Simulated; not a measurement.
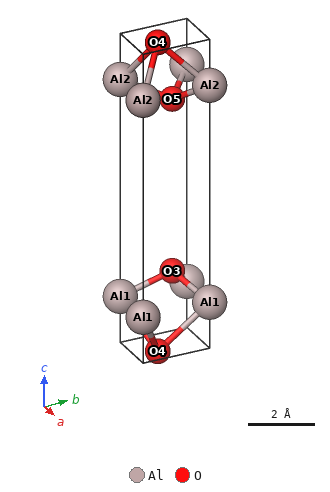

Fig. 1: The structure as given in the input (ball-and-stick view of the cell of the calculation, seen slightly off an axis; atoms are numbered from 1 in the order of the input). Near neighbours in the crystal (not all of them lie inside the picture): Al has 6 O at 1.77 to 2.17 Å; O has 3 Al at 1.77 Å; O has 6 Al at 2.17 Å.

**Two runs on Al2O3**

System: Al2O3 (P-6m2, 5 atoms in the cell).
Method of run A: DFT PBEsol, scalar-relativistic, plane waves, PAW, no spin polarisation.

The structure derives from a Materials Project entry. Text and figures count atoms from 1; the logs count them from 0 in places.

The input, run A:
```yaml
crystal:
  lattice:
    - [2.8161348751, 0.0, 0.0]
    - [-1.4080674376, 2.4388443424, 0.0]
    - [0.0, 0.0, 9.627737083]
  atoms:
    - { symbol: Al, position: [0.0, 0.0, 0.148764454] }
    - { symbol: Al, position: [0.0, 0.0, 0.851235546] }
    - { symbol: O, position: [0.3333333333, 0.6666666667, 0.2215798693] }
    - { symbol: O, position: [0.6666666667, 0.3333333333, 0.0] }
    - { symbol: O, position: [0.3333333333, 0.6666666667, 0.7784201307] }
basis:
  ecutwfc: 420
kpoints:
  mp_grid: { grid: [12, 12, 4] }
hamiltonian:
  xc: pbesol
scf:
  occupations: { method: gaussian, width: 0.05 }
output:
  forces: true
  stress: true
  eigenvalues: true
```

Command:
```bash
dft run input.yaml --threads 1 --pin off --max-ram 2560MiB --backend cpu --events-out ev --progress --plain --runs-dir out
```

Hardware: 1 thread of Intel Xeon @ 2.50GHz (Skylake/Cascade Lake), 32 GiB of memory available, shared host.

Output, shortened to warnings, some set-up lines, iterations and results (run A):
```
Basis set: ecut = 420 eV, 1317 PW (Γ), exchange–correlation on 40×40×144 points (8 copies of the dense FFT grid, shifted against one another)
Symmetry: 12 space group operations
k-points: 57 of 576 (time reversal used)
Initial density: superposition of atomic densities (neutral atoms: chi_scale 0, normalization atom), corrected by the library's trained network
[...]
SCF iter   1: F=—  HF=-2738.202485 eV  |F-HF|=—  |Δ(HF+E_count)|=         —  Δρ=1.31e-2  dr2=9.11e-2  ethr=1.77e-3  ⟨swp⟩=8.3  Hψ=6974  notcnv=0
SCF iter   2: F=—  HF=-2738.180158 eV  |F-HF|=—  |Δ(HF+E_count)|=   2.23e-2  Δρ=5.79e-3  dr2=1.53e-2  ethr=3.80e-4  ⟨swp⟩=2.6  Hψ=2245  notcnv=0  defer=57
SCF iter   3: F=—  HF=-2738.176566 eV  |F-HF|=—  |Δ(HF+E_count)|=   3.59e-3  Δρ=1.01e-3  dr2=6.01e-4  ethr=6.36e-5  ⟨swp⟩=2.4  Hψ=1783  notcnv=0
SCF iter   4: F=—  HF=-2738.177467 eV  |F-HF|=—  |Δ(HF+E_count)|=   9.01e-4  Δρ=5.33e-4  dr2=1.55e-4  ethr=2.51e-6  ⟨swp⟩=3.6  Hψ=2247  notcnv=0
SCF iter   5: F=—  HF=-2738.178053 eV  |F-HF|=—  |Δ(HF+E_count)|=   5.86e-4  Δρ=1.38e-4  dr2=9.41e-6  ethr=6.46e-7  ⟨swp⟩=3.1  Hψ=1840  notcnv=0
SCF iter   6: F=—  HF=-2738.178042 eV  |F-HF|=—  |Δ(HF+E_count)|=   1.14e-5  Δρ=3.57e-5  dr2=4.60e-7  ethr=3.92e-8  ⟨swp⟩=2.0  Hψ=1586  notcnv=0
SCF iter   7: F=-2738.178042 eV  HF=-2738.178042 eV  |F-HF|=2.81e-8  |Δ(HF+E_count)|=   1.95e-7  Δρ=8.42e-6  dr2=3.49e-8  ethr=4.17e-10  ⟨swp⟩=8.6  Hψ=5170  notcnv=0
SCF 1 converged in 7 iterations: F = -2738.178042 eV  dr2 = 3.49e-8
SCF converged after 7 iterations
Free energy (F): -2738.178042 eV
Harris-Foulkes:  -2738.178042 eV  (|F-HF|=2.81e-8)
Internal energy: -2738.178042 eV  (E = F + TS)
E sigma→0 (E₀):  -2738.178042 eV
Fermi energy:    4.368674 eV
--- Per-component energies (eV) ---
  E_band       = -104.284163
  E_kinetic    = 586.848207
  E_local      = -2743.326075  (includes V_loc(G=0)·N_el)
  E_nonlocal   = 164.192600
  E_hartree    = 1174.723294
  E_xc         = -302.117056
  E_vxc        = -345.035824  (∫ρ·V_xc dr)
  E_paw        = -1368.372023  (= ΣΔE_a)
  E_vpaw       = -116.426219  (= ΣTr[D̂ρ^β])
  E_aug_tail   = 0.007518  (compensation charges beyond the density's cutoff)
  E_ewald      = -250.278649
  E_core_change = 0.144142  (= ΣΔE_core)
  E_smearing   = -0.000000  (= −TS)
  E_closure    = 0.000000  (closes the sum)
  Σ components = -2738.178042   (vs F -2738.178042, Δ=0.00e0)
--- Forces (eV/Å), atoms counted from 1 ---
  atom   1  Al    -0.00000000    -0.00000000    -0.72262294
  atom   2  Al    -0.00000000    -0.00000000     0.72262294
  atom   3  O      0.00000000     0.00000000    -0.06277163
  atom   4  O     -0.00000000    -0.00000000     0.00000000
  atom   5  O      0.00000000     0.00000000     0.06277163
  max |Σ_I F_I| component: 2.59e-16 eV/Å
--- Stress (GPa, compression-positive) ---
        6.567119       0.000000       0.000000
        0.000000       6.567119       0.000000
        0.000000       0.000000      -5.679407
  P = ⅓ Tr σ = 2.4849 GPa (24.849 kbar)
```

The input of run B differs as follows (lines with − go, lines with + come):
```diff
+  max_iter: 60
+magnetization:
+  spin_polarized: true
+  initial_magnetization: 15
```

How does run B compare with run A?

The energy is the same within 0.01 meV per atom. With spin allowed, the absolute moment of the cell comes to 0.00 μB. The SCF takes 18 iterations against 7. On the same kind of shared host run B took about 5.1 times as long.

Output, shortened to warnings, some set-up lines, iterations and results (run B):
```
WARN: the starting moments were not kept: the SCF closed with an absolute magnetisation of 1.0e-6 μB, where they sum to 15 μB in size (5 sites). That is at most 0.1 of that sum. Measured as dr2_m measures the in/out step, that magnetisation stands 4.0e-13 eV from none, at or under the dr2_threshold of 1.0e-7 eV: it is no larger than a step whose dr2_m would equal this threshold. The system may …
Basis set: ecut = 420 eV, 1317 PW (Γ), exchange–correlation on 40×40×144 points (8 copies of the dense FFT grid, shifted against one another)
Symmetry: 12 space group operations
k-points: 57 of 576 (time reversal used)
Initial density: superposition of atomic densities (neutral atoms: chi_scale 0, normalization atom)
[...]
SCF iter   1: F=—  HF=-2648.076453 eV  |F-HF|=—  |Δ(HF+E_count)|=         —  Δρ=6.54e-2 (↑6.54e-2 ↓4.52e-2)  dr2=5.89e0  dr2_m=8.11e-1  M=15.000 μB ∫|m|=15.000 μB  β_m=1.00  …
SCF iter   2: F=—  HF=-2728.002529 eV  |F-HF|=—  |Δ(HF+E_count)|=         —  Δρ=2.71e-1 (↑1.65e-1 ↓2.71e-1)  dr2=1.47e1  dr2_m=2.73e1  M=0.000 μB ∫|m|=0.944 μB  β_m=0.30  …
SCF iter   3: F=—  HF=-2731.220387 eV  |F-HF|=—  |Δ(HF+E_count)|=    3.22e0  Δρ=1.62e-1 (↑1.50e-1 ↓1.62e-1)  dr2=1.54e0  dr2_m=1.44e1  M=0.000 μB ∫|m|=0.636 μB  β_m=0.30  …
SCF iter   4: F=—  HF=-2734.569002 eV  |F-HF|=—  |Δ(HF+E_count)|=    3.35e0  Δρ=1.18e-1 (↑1.18e-1 ↓1.06e-1)  dr2=3.12e-1  dr2_m=7.44e0  M=0.000 μB ∫|m|=0.460 μB  β_m=0.30  …
SCF iter   5: F=—  HF=-2736.368977 eV  |F-HF|=—  |Δ(HF+E_count)|=    1.80e0  Δρ=7.85e-2 (↑7.85e-2 ↓7.82e-2)  dr2=1.69e-2  dr2_m=3.72e0  M=0.000 μB ∫|m|=0.370 μB  β_m=0.30  …
[... 9 lines ...]
SCF iter  15: F=—  HF=-2738.178042 eV  |F-HF|=—  |Δ(HF+E_count)|=   3.49e-7  Δρ=7.35e-6 (↑7.35e-6 ↓3.58e-6)  dr2=5.73e-8  dr2_m=1.42e-8  M=0.000 μB ∫|m|=0.000 μB  β_m=0.66  …
SCF iter  16: F=—  HF=-2738.178042 eV  |F-HF|=—  |Δ(HF+E_count)|=   1.01e-8  Δρ=1.27e-6 (↑8.74e-7 ↓1.27e-6)  dr2=2.46e-10  dr2_m=6.19e-10  M=0.000 μB ∫|m|=0.000 μB  β_m=0.83  …
SCF iter  17: F=—  HF=-2738.178042 eV  |F-HF|=—  |Δ(HF+E_count)|=  4.34e-10  Δρ=3.48e-7 (↑3.44e-7 ↓3.48e-7)  dr2=6.53e-12  dr2_m=7.09e-11  M=0.000 μB ∫|m|=0.000 μB  β_m=0.92  …
SCF iter  18: F=-2738.178042 eV  HF=-2738.178042 eV  |F-HF|=1.82e-12  |Δ(HF+E_count)|=  6.41e-11  Δρ=3.54e-8 (↑3.54e-8 ↓2.18e-8)  dr2=6.49e-13  dr2_m=3.39e-13  M=0.000 μB …
SCF 1 converged in 18 iterations: F = -2738.178042 eV  dr2 = 6.49e-13
WARN: the starting moments were not kept: the SCF closed with an absolute magnetisation of 1.0e-6 μB, where they sum to 15 μB in size (5 sites). That is at most 0.1 of that sum. Measured as dr2_m measures the in/out step, that magnetisation stands 4.0e-13 eV from none, at or under the dr2_threshold …
SCF converged after 18 iterations
Magnetization: 0.0000 μB (12.0000 up, 12.0000 down)
Absolute magnetization: 0.0000 μB (∫|ρ↑−ρ↓|, with the PAW one-centre terms)
Spin contamination: 0.0000 ħ² per cell (⟨S²⟩ above its minimum at these occupations)
Per-site moments (μB) at R_I (Å): [(9.847393702775628e-9, 0.7303704063210502), (9.847393492197558e-9, 0.73037040632105), (-1.0654383579604393e-7, 0.7303704063210502), (2.0186153270384773e-7, 0.8937954317711624), (-1.0654383577185666e-7, 0.73037040632105)]
Free energy (F): -2738.178042 eV
Harris-Foulkes:  -2738.178042 eV  (|F-HF|=1.82e-12)
Internal energy: -2738.178042 eV  (E = F + TS)
E sigma→0 (E₀):  -2738.178042 eV
Fermi energy:    4.368524 eV
--- Per-component energies (eV) ---
  E_band       = -104.288382
  E_kinetic    = 586.850063
  E_local      = -2743.332911  (includes V_loc(G=0)·N_el)
  E_nonlocal   = 164.193663
  E_hartree    = 1174.728075
  E_xc         = -302.117246
  E_vxc        = -345.036072  (∫ρ·V_xc dr)
[...]
```

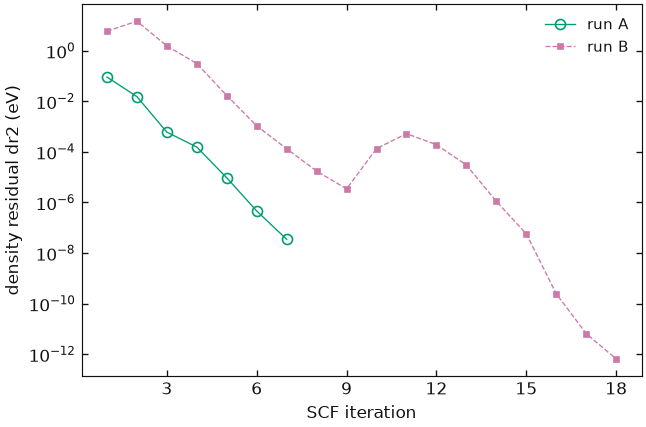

Fig. 2: Convergence of the two runs: density residual dr2 against the SCF iteration. Run A takes 7 iterations in all, and run B takes 18.

The two runs side by side:

| quantity | run A | run B |
| --- | --- | --- |
| outcome | converged | converged |
| free energy per atom (eV) | −547.6356 | −547.6356 |
| gap on the mesh (eV) | 5.36 | 5.36 |
| pressure (GPa) | 2.48 | 2.48 |
| largest force (eV/Å) | 0.723 | 0.722 |
| SCF iterations | 7 | 18 |
| irreducible k-points | 57 | 57 |
| plane waves at Γ | 1317 | 1317 |
| net moment of the cell (μB) | – | 0.00 |
| absolute moment of the cell (μB) | – | 0.00 |
| wall time (shared host) | 7.2 s | 36 s |

For run B: A setting was made wrong on purpose: a spin that needn't suit the system (`magnetization`). It hardly changed the energy here: the run converged to that of the sound run within 1 meV per atom. Warnings: starting moments were lost or changed.
